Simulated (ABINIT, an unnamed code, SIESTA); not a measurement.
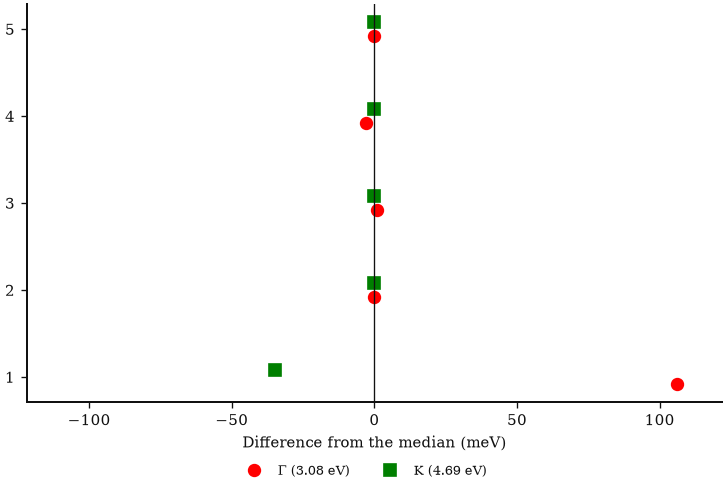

Lowest conduction level at each named k point, counted from the valence-band top at Γ, for NiAs-type SrO, space group P6_3/mmc (No. 194), 4 atoms in the cell; a = 3.553 Å, c = 6.217 Å (hexagonal axes). Five runs by three programs used PBE (no spin polarisation, no spin-orbit coupling) on the same cell and 9×9×5 k mesh. The plot shows each result less the median of the plane-wave and all-electron runs, which the legend gives.

The programs are ABINIT, the unnamed code, the unnamed code (PAW made for the crystal), unnamed-code LAPW and SIESTA. Which number lies farthest out, and which program is it likely to be?

Answer. Number 1, off by +106 meV at Γ; it is SIESTA (local basis). The numbers: 1 SIESTA; 2 the unnamed code (PAW made for the crystal); 3 unnamed-code LAPW; 4 ABINIT; 5 the unnamed code.

The plane-wave and all-electron programs (unnamed code, ABINIT, the unnamed code (PAW made for the crystal) and unnamed-code LAPW) agree within 5 meV at these points. SIESTA departs by up to +106 meV (at Γ).

```csv
program,kind,valence electrons,Γ (eV),K (eV)
SIESTA,local basis,32,3.190,4.650
unnamed code (PAW made for the crystal),all-electron,–,3.084,4.685
unnamed-code LAPW,all-electron,–,3.085,4.685
ABINIT,plane waves,32,3.081,4.685
unnamed code,plane waves,32,3.084,4.685
```

Settings. PseudoDojo 0.4 standard (PBE files), Fermi-Dirac smearing of 0.05 eV (SIESTA). PAW data sets made for the crystal, fixed occupations (unnamed code). all-electron LAPW, Fermi-Dirac smearing of 0.05 eV (unnamed code). JTH PAW PBE v2.0, 626 eV cutoff, Fermi-Dirac smearing of 0.05 eV (ABINIT). Unnamed-code PAW, 420 eV cutoff, Fermi-Dirac smearing of 0.05 eV (unnamed code).

LDA, GGA and most meta-GGA functionals understate gaps. The usual form of SrO is rocksalt. SIESTA: the basis of atomic orbitals isn't converged, which shifts gaps and empty levels.

Cost (inputs of 4 atoms): PBE single point in the unnamed code (2 runs), 1.5 to 14 s each on 2 threads. Each time covers all that its run computed. The hosts were shared with other jobs. The unnamed code was a development build.
